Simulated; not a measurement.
```xyz
8
Lattice="4.7473 0.0000 0.0000 0.0000 4.7473 0.0000 0.0000 0.0000 11.0807" Properties=species:S:1:pos:R:3 pbc="T T T"
Hg    0.0000    0.0000    1.2881
Hg    2.3737    2.3737    4.2522
Hg    2.3737    2.3737    6.8285
Hg    0.0000    0.0000    9.7926
Br    0.0000    0.0000    3.8304
Br    2.3737    2.3737    1.7100
Br    2.3737    2.3737    9.3708
Br    0.0000    0.0000    7.2503
```

Space group I4/mmm; changed on purpose from its base cell (biaxial strain in the a-b plane, c and atoms relaxed: +3.0 %).

Theory: DFT PBEsol, scalar-relativistic, plane waves, PAW.

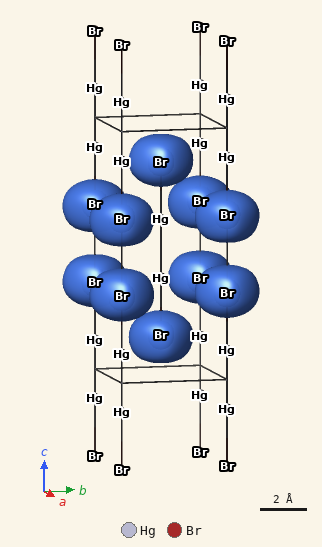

HgBr. Isosurface of the ELF at 0.65 (blue), seen slightly off an axis. Only the valence region is drawn (cores and ρ < 0.01 e/Å³ removed). Sticks mark near contacts.

What do the ELF domains correspond to?

Answer. At this value the surface marks out four regions wrapped around Br (the valence shell of each), counted in one cell of 8 atoms. Regions shared between cells count once. Profiles from the grid: Hg–Br (2.54 Å): the ELF is about 0.35 at the midpoint and 0.25 at its lowest between the atoms. Hg–Hg (2.58 Å): the ELF is about 0.35 at the midpoint.

Does the calculation make it a metal, or give it a gap?

Answer. It is gapped, with a Kohn–Sham gap of 2.2 eV on the k-point mesh (the band edges may lie off the mesh, which would make the gap smaller).

Timing: the PBEsol cell relaxation behind this (8 atoms in its input) took 71 s of wall time on one thread of Intel Xeon 6975P-C (Granite Rapids), with a peak memory of 0.73 GiB. Command: `dft run input.yaml --threads 1 --pin off --max-ram 2560MiB --backend cpu --events-out ev --progress --plain --runs-dir out`. The host was shared, so the time is rough. The program was a development build.
